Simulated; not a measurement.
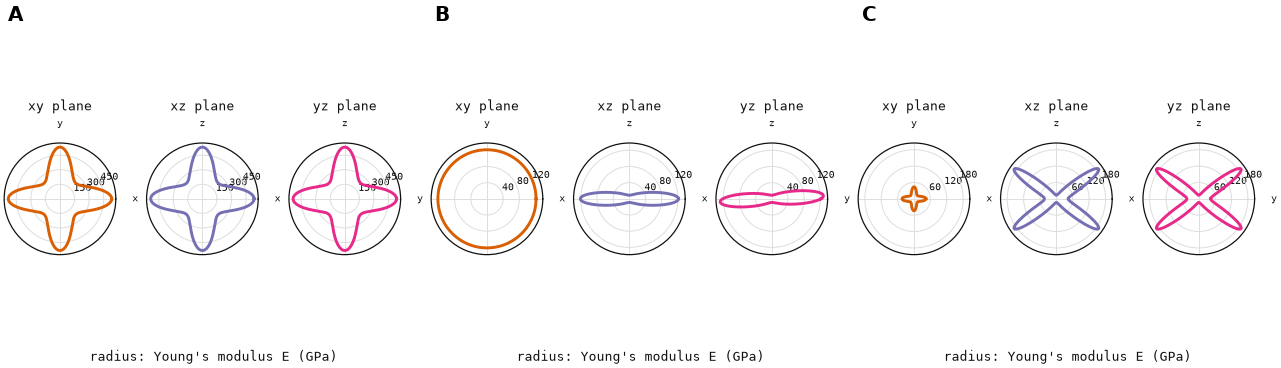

Each panel shows the Young's modulus as a function of direction in the xy, xz and yz planes for one of these solids: LaH₃, I4/mmm (No. 139), 10.8 Å³/atom; PtSe₂, P-3m1 (No. 164), 23.2 Å³/atom; ZrO₂, Fm-3m (No. 225), 11.0 Å³/atom.

Computed with an electronic-structure code: plane-wave density functional theory, PAW datasets, Gaussian smearing 0.05 eV: elastic constants from the stress of strained cells with relaxed atoms, Voigt order in the Cartesian frame of the cell vectors, engineering shear strains. Level: r2SCAN, no spin polarisation.

### Match the panels to the solids.

A is ZrO₂ (E along x, y, z: 532, 532, 532 GPa); B is PtSe₂ (E along x, y, z: 121, 121, 8.9 GPa); C is LaH₃ (E along x, y, z: 43.8, 43.8, 13.2 GPa).

Timing: 3 timed runs behind this (r2SCAN elastic-constant; inputs of 3 to 4 atoms) took 12 s to 1.7 min of wall time each, on 4 threads of Arm Neoverse V1 or Arm Neoverse V2. The hosts were shared, so the times are rough. The program was a development build.
